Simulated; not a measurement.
# CaCd2P2: a line through an energy map, part 2 of 2

Aim: follow the energy of CaCd2P2 (P-3m1, No. 164; 5 atoms in the cell) along one coordinate, volume per atom at fixed shape, with the other held at shift of P4 along [0 0 1] = −0.316 Å.

DFT PBE, scalar-relativistic, plane waves, PAW.

### Step 7. The run at (−0.316 Å, 23.96 Å³)

input.yaml

```yaml
crystal:
  lattice:
    - [4.3877631943, 0.0, 0.0]
    - [-2.1938815972, 3.7999143921, 0.0]
    - [0.0, 0.0, 7.1858157072]
  atoms:
    - { symbol: Ca, position: [0.0, 0.0, 0.0] }
    - { symbol: Cd, position: [0.3333333333, 0.6666666667, 0.6389582445] }
    - { symbol: Cd, position: [0.6666666667, 0.3333333333, 0.3610417555] }
    - { symbol: P, position: [0.3333333333, 0.6666666667, 0.1946151523] }
    - { symbol: P, position: [0.6666666667, 0.3333333333, 0.8053848477] }
basis:
  ecutwfc: 420
kpoints:
  mp_grid: { grid: [9, 9, 4] }
hamiltonian:
  xc: pbe
  pseudopotentials: { kind: paw }
scf:
  occupations: { method: gaussian, width: 0.05 }
output:
  forces: true
  stress: true
  eigenvalues: true
  write_density: true
  write_potential: true
  elf: true
  volumetric_format: npy
```

The run is started by

```
$ dft run input.yaml --threads 1 --pin off --max-ram 2048MiB --backend cpu --events-out ev --progress --plain --runs-dir out
```

Output:

```text
Warning: RAYON_NUM_THREADS=1 ignored (pool sized by the plan → 1); use --threads N
Engine: dft, aarch64-unknown-linux-gnu
Pseudopotentials: kind: paw
Pseudopotential: Ca, paw, valence charge 10, recommended cutoff 420 eV (normal), Ca.paw
Pseudopotential: Cd, paw, valence charge 20, recommended cutoff 420 eV (normal), Cd.paw
Pseudopotential: P, paw, valence charge 5, recommended cutoff 420 eV (normal), P.paw
Functional definition: PBE
  parameter kappa = 0.804
  parameter beta = 0.06672455060314922
  exchange = pbe_x(kappa = kappa, mu = beta*pi^2/3)
  correlation = pbe_c(beta = beta)
Crystal: 5 atoms, lattice volume = 119.810 Å³
Basis set: ecut = 420 eV, 2335 PW (Γ), exchange–correlation on 60×60×100 points (8 copies of the dense FFT grid, shifted against one another)
Bands: 36, of which v1, the nominal top of the filled ones, is band 30 counted from 1 (29 counted from 0)
Symmetry: 12 space group operations
Space group: P-3m1 (ITA 164), of the structure as read, at distance tolerance 4.9e-5 Å
k-points: 43 of 324
Non-local potential: Ca, projectors of the file, l = 0: 3, l = 1: 2, l = 2: 2
Non-local potential: Cd, projectors of the file, l = 0: 3, l = 1: 2, l = 2: 2, l = 3: 1
Non-local potential: P, projectors of the file, l = 0: 2, l = 1: 2, l = 2: 2
PAW form: soft (Blöchl's): semilocal exchange-correlation on the pseudo side does not see the compensation charge
PAW one-centre angular grid: Ca, 110 points (default); XC on 64 Gauss nodes
PAW one-centre angular grid: Cd, 590 points (default); XC on 64 Gauss nodes
PAW one-centre angular grid: P, 110 points (default); XC on 64 Gauss nodes
Initial density: superposition of atomic densities (neutral atoms: chi_scale 0, normalization atom), corrected by the library's trained network
Initial wavefunctions: pseudopotential atomic-orbital guess
Functional: x = pbe(κ = 0.804, μ = 0.2195149727645171), c = pbe(β = 0.06672455060314922)
SCF iter   1: F=—  HF=-19839.421124 eV  |F-HF|=—  |Δ(HF+E_count)|=         —  Δρ=2.19e-3  dr2=2.12e-2  ethr=1.77e-3  ⟨swp⟩=9.9  Hψ=7536  notcnv=0
preconditioner: auto → Resta (q_TF=auto, 2.431 Å⁻¹)  ε∞=4.6  [insulator: Δε(μ)=0.277 eV  Ē_g=11.553 eV  σ=0.050 eV  W_gap=1.00  n_scr=34 (ndim 8)  ℏωp=22.0 eV  f_vac=0.027  D(μ)=0.00/eV (n_scr^D=0)  ε∞_Penn≈4.6]
SCF iter   2: F=—  HF=-19839.417711 eV  |F-HF|=—  |Δ(HF+E_count)|=   3.41e-3  Δρ=8.91e-4  dr2=1.33e-3  ethr=3.53e-5  ⟨swp⟩=2.1  Hψ=2205  notcnv=0  defer=17
SCF iter   3: F=—  HF=-19839.417745 eV  |F-HF|=—  |Δ(HF+E_count)|=   3.42e-5  Δρ=4.22e-4  dr2=2.79e-4  ethr=2.22e-6  ⟨swp⟩=2.5  Hψ=2013  notcnv=0  defer=17
SCF iter   4: F=—  HF=-19839.417826 eV  |F-HF|=—  |Δ(HF+E_count)|=   8.04e-5  Δρ=1.10e-4  dr2=1.80e-5  ethr=4.65e-7  ⟨swp⟩=2.6  Hψ=2339  notcnv=0  defer=17
SCF iter   5: F=—  HF=-19839.417831 eV  |F-HF|=—  |Δ(HF+E_count)|=   4.96e-6  Δρ=3.87e-5  dr2=1.54e-6  ethr=3.01e-8  ⟨swp⟩=2.0  Hψ=2301  notcnv=0  defer=17
SCF iter   6: F=—  HF=-19839.417832 eV  |F-HF|=—  |Δ(HF+E_count)|=   6.61e-7  Δρ=1.11e-5  dr2=1.61e-7  ethr=2.57e-9  ⟨swp⟩=2.0  Hψ=2652  notcnv=0  defer=17
SCF iter   7: F=-19839.417832 eV  HF=-19839.417832 eV  |F-HF|=1.06e-8  |Δ(HF+E_count)|=   1.69e-7  Δρ=3.14e-6  dr2=1.63e-8  ethr=1.67e-10  ⟨swp⟩=14.6  Hψ=10709  notcnv=0
SCF 1 converged in 7 iterations: F = -19839.417832 eV  dr2 = 1.63e-8
SCF converged after 7 iterations
Free energy (F): -19839.417832 eV
Harris-Foulkes:  -19839.417832 eV  (|F-HF|=1.06e-8)
Internal energy: -19839.417832 eV  (E = F + TS)
E sigma→0 (E₀):  -19839.417832 eV
Entropy (-TS):   -0.000000 eV (-0.000 meV/atom)
Fermi energy:    8.782896 eV
--- Per-component energies (eV) ---
  E_band       = -1098.091518
  E_kinetic    = 1422.767250
  E_local      = -8709.507180  (includes V_loc(G=0)·N_el)
  E_nonlocal   = 197.398007
  E_hartree    = 3942.085104
  E_xc         = -611.974382
  E_vxc        = -733.677195  (∫ρ·V_xc dr)
  E_paw        = -10163.032806  (= ΣΔE_a)
  E_vpaw       = -1159.236643  (= ΣTr[D̂ρ^β])
  E_aug_tail   = 0.000027  (compensation charges beyond the density's cutoff)
  E_ewald      = -5917.153852
  E_smearing   = -0.000000  (= −TS)
  E_closure    = -0.000000  (closes the sum)
  Σ components = -19839.417832   (vs F -19839.417832, Δ=0.00e0)
--- Forces (eV/Å), atoms counted from 1 ---
  atom   1  Ca     0.00000000    -0.00000000     0.00000000
  atom   2  Cd    -0.00000000    -0.00000000     0.26282272
  atom   3  Cd     0.00000000     0.00000000    -0.26282272
  atom   4  P     -0.00000000    -0.00000000     1.70597939
  atom   5  P      0.00000000     0.00000000    -1.70597939
  max |Σ_I F_I| component: 2.22e-16 eV/Å
--- Stress (GPa, compression-positive) ---
       -2.767992       0.000000       0.000000
        0.000000      -2.767992       0.000000
        0.000000       0.000000      -4.470854
  P = ⅓ Tr σ = -3.3356 GPa (-33.356 kbar)
--- Band table (eV; the first three rows and the last of 43) ---
  k-point 0: bands = ["-93.8563", "-93.8555", "-54.9289", "-54.9228", "-54.9108", "-54.9108", "-54.9061", "-54.9061", "-31.7797", "-12.8674", "-12.8028", "-12.8028", "-1.8465", "-1.0143", "-0.0220", "-0.0220", "0.0159", "0.0159", "0.2873", "0.2873", "0.3781", "0.4123", "0.5128", "0.5128", "3.7916", "7.2061", "7.2061", "7.7938", "8.6305", "8.6305", "8.9298", "10.5692", "11.3486", "11.5632", "11.5632", "12.9185"]
  k-point 1: bands = ["-93.8563", "-93.8555", "-54.9289", "-54.9228", "-54.9108", "-54.9108", "-54.9061", "-54.9061", "-31.7797", "-12.8675", "-12.8028", "-12.8028", "-1.7640", "-1.0627", "-0.0204", "-0.0204", "0.0122", "0.0122", "0.2103", "0.2913", "0.2913", "0.4182", "0.5103", "0.5103", "4.1952", "7.0654", "7.2724", "7.2724", "8.5045", "8.5045", "9.4852", "10.8342", "11.1478", "11.6143", "11.6143", "12.8506"]
  k-point 2: bands = ["-93.8563", "-93.8555", "-54.9289", "-54.9228", "-54.9108", "-54.9108", "-54.9061", "-54.9061", "-31.7797", "-12.8675", "-12.8028", "-12.8028", "-1.6551", "-1.1396", "-0.0187", "-0.0187", "0.0085", "0.0085", "0.0682", "0.2954", "0.2954", "0.4160", "0.5078", "0.5078", "4.7231", "6.3959", "7.3518", "7.3518", "8.3693", "8.3693", "9.8800", "10.8550", "11.1877", "11.6370", "11.6370", "12.9348"]
  k-point 42: bands = ["-93.8559", "-93.8559", "-54.9265", "-54.9265", "-54.9115", "-54.9079", "-54.9079", "-54.9055", "-31.7769", "-12.8537", "-12.8422", "-12.8422", "-1.1418", "-1.1418", "-0.0172", "0.1541", "0.1598", "0.1598", "0.2719", "0.3268", "0.3268", "0.4358", "0.8937", "0.8937", "4.3917", "4.3917", "6.0440", "6.1240", "7.4489", "7.4489", "9.9625", "9.9625", "11.9139", "12.0884", "12.4519", "12.4519"]
```

Wall time 27 s (1 thread of Arm Neoverse N1, shared host); peak memory 0.43 GiB.

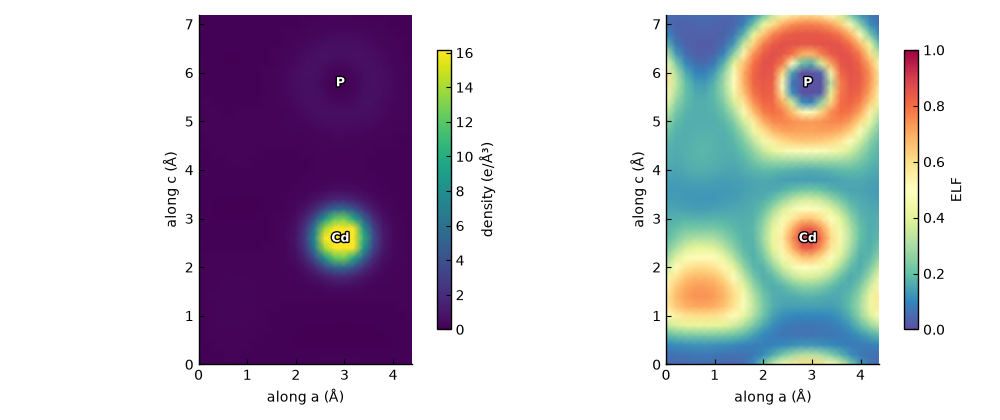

Density (left) and ELF (right) in a lattice plane of the grid's cell (edges 4.39 and 7.19 Å, at 0.333 of the third edge), which holds Cd and P. Only atoms in the plane are labelled; the density scale stops at 16.16 e/Å³. Both are smooth fields of the valence electrons: close to the nuclei they are not physical.

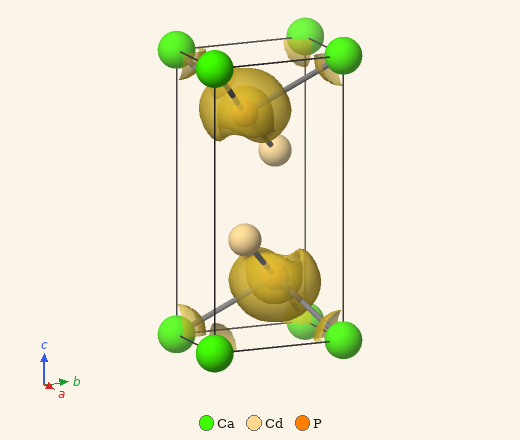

Surface of ELF = 0.80, drawn in one cell.

The highest ELF values outside the cores: 0.87 in the shell around P, 0.9 Å from P; 0.86 on the P–Cd line, 0.9 Å from P.

Energy on the map's scale: 135 meV/atom.

### Step 8. Grid point (−0.316 Å, 24.57 Å³)

Changes to input.yaml since step 7:

```diff
@@ -2,5 +2,5 @@
   lattice:
-    - [4.3877631943, 0.0, 0.0]
-    - [-2.1938815972, 3.7999143921, 0.0]
-    - [0.0, 0.0, 7.1858157072]
+    - [4.4244445918, 0.0, 0.0]
+    - [-2.2122222959, 3.8316814142, 0.0]
+    - [0.0, 0.0, 7.2458886306]
   atoms:
```

The run is started by

```
$ dft run input.yaml --threads 1 --pin off --max-ram 2048MiB --backend cpu --events-out ev --progress --plain --runs-dir out
```

Output, shortened:

```text
[...]
SCF converged after 7 iterations
Free energy (F): -19839.345046 eV
[...]
E sigma→0 (E₀):  -19839.345046 eV
Entropy (-TS):   -0.000000 eV (-0.000 meV/atom)
Fermi energy:    8.431552 eV
[...]
--- Forces (eV/Å), atoms counted from 1 ---
  atom   1  Ca    -0.00000000     0.00000000     0.00000000
  atom   2  Cd     0.00000000    -0.00000000     0.28841792
  atom   3  Cd     0.00000000     0.00000000    -0.28841792
  atom   4  P     -0.00000000    -0.00000000     1.66487417
  atom   5  P      0.00000000     0.00000000    -1.66487417
[...]
--- Stress (GPa, compression-positive) ---
       -3.871352       0.000000       0.000000
        0.000000      -3.871352       0.000000
        0.000000       0.000000      -5.270988
  P = ⅓ Tr σ = -4.3379 GPa (-43.379 kbar)
--- Band table (eV; the first three rows and the last of 43) ---
[...]
```

Run time: 28 s. Hardware: 1 thread of Arm Neoverse N1, shared host; peak memory 0.43 GiB.

Energy on the map's scale: 150 meV/atom.

### Step 9. The line in numbers

The summary covers parts 1 to 2.

| volume per atom at fixed shape (Å³) | step | energy (meV/atom) | slope (meV/atom per Å³) | pressure (GPa) | band gap on the k-mesh (eV) | largest force on an atom (eV/Å) |
| --- | --- | --- | --- | --- | --- | --- |
| 20.93 | 3 | 138 | −29.0 | 4.6 | 0.51 | 1.90 |
| 21.54 | 4 | 125 | −15.9 | 2.5 | 0.47 | 1.86 |
| 22.14 | 5 | 119 | −4.6 | 0.7 | 0.43 | 1.82 |
| 22.75 | 6 | 119 | 5.1 | −0.8 | 0.39 | 1.79 |
| 23.36 | – | 125 | 13.6 | −2.2 | 0.34 | 1.75 |
| 23.96 | 7 | 135 | 20.8 | −3.3 | 0.30 | 1.71 |
| 24.57 | 8 | 150 | 27.1 | −4.3 | 0.26 | 1.67 |

Energies count from the relaxed crystal. Rows without a step come from runs not printed here or follow by symmetry. Slopes come from the forces (and the stress, where the cell changes), not from differences of energies.

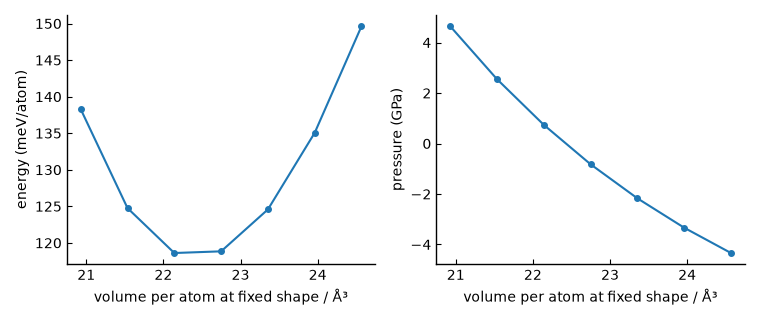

Energy and pressure along the line.

The lowest point of the line is at 22.14 Å³, 119 meV/atom from the zero. Energies and slopes round the minimum, fitted together, put the minimum at 22.418 Å³, with a curvature of about 16 meV/atom per (Å³)². V·d²E/dV² there is about 58 GPa, a bulk modulus under this line's constraint. The highest point computed, at 24.57 Å³, lies 31 meV/atom above the lowest. This is one cut through a surface in two coordinates; the map's lowest point lies off it. A rigid map gives upper bounds: relaxing the other coordinates can only lower a point.

The gaps are Kohn-Sham values of a semilocal functional, not quasiparticle or optical gaps. Such gaps usually fall short of the measured ones.
